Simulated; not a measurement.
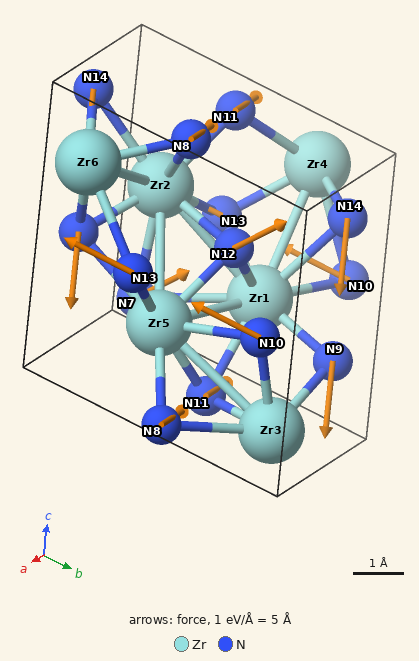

Starting geometry of a crystal of Zr₃N₄ (set up in I-43d) with the computed forces as orange arrows. Style: ball-and-stick. Shown: the cell of the calculation, slightly off an axis.

Method: DFT, PBE, plane-wave PAW, default files, scalar-relativistic, frozen cores.

The input:
```yaml
crystal:
  lattice:
    - [-3.37, 3.37, 3.37]
    - [3.37, -3.37, 3.37]
    - [3.37, 3.37, -3.37]
  atoms:
    - { symbol: Zr, position: [0.25, 0.625, 0.375] }
    - { symbol: Zr, position: [0.375, 0.25, 0.625] }
    - { symbol: Zr, position: [0.75, 0.875, 0.125] }
    - { symbol: Zr, position: [0.125, 0.75, 0.875] }
    - { symbol: Zr, position: [0.625, 0.375, 0.25] }
    - { symbol: Zr, position: [0.875, 0.125, 0.75] }
    - { symbol: "N", position: [0.126, 0.126, 0.126] }
    - { symbol: "N", position: [0.874, 0.5, 0.0] }
    - { symbol: "N", position: [0.5, 0.0, 0.374] }
    - { symbol: "N", position: [0.0, 0.874, 0.5] }
    - { symbol: "N", position: [0.374, 0.5, 0.0] }
    - { symbol: "N", position: [0.626, 0.626, 0.626] }
    - { symbol: "N", position: [0.0, 0.374, 0.5] }
    - { symbol: "N", position: [0.5, 0.0, 0.874] }
kpoints:
  mp_grid: { grid: [6, 6, 6] }
scf:
  occupations: { method: fermi_dirac, width: 0.02 }
hamiltonian:
  xc: pbe
  pseudopotentials: { kind: paw, frozen_core: stored }
output:
  forces: true
  stress: true
  populations: true
  efg: { quadrupole_moments_barn: { Zr: -0.176, "N": 0.02044 } }
  write_density: true
  write_potential: true
  elf: true
  volumetric_format: npy
relax:
  f_tol: 0.02
  max_steps: 60
```

Launched with:
```bash
dft run input.yaml --threads 1 --pin off --max-ram 3072MiB --backend cpu --events-out ev --progress --plain --runs-dir out
```

Question: Is this structure relaxed? If not, where do the atoms go?

Answer: It isn't relaxed: the largest force vector, on N atoms, is 0.32 eV/Å. The atoms end up moving mostly along the starting forces (cosine between the two patterns 1.00). The largest moves, 0.067 Å, are those of 8 atoms (N7, N8, N9, N10 and others). N9 goes along −c. Zr stays in place. The cell doesn't change. Near-neighbour distances that change, for instance: Zr1–N10 2.488 → 2.443 Å, Zr1–N12 2.192 → 2.230 Å. The space group stays I-43d (No. 220). The energy falls by 6.4 meV per atom in 2 accepted moves (3 points after the start). The largest force component goes from 0.18 to 0.012 eV/Å. 1 step only repeated the SCF at the same geometry. The run took 29 s on 1 thread of AMD EPYC 9R14 (Zen 4), with other jobs on the host, peak memory 0.54 GiB.
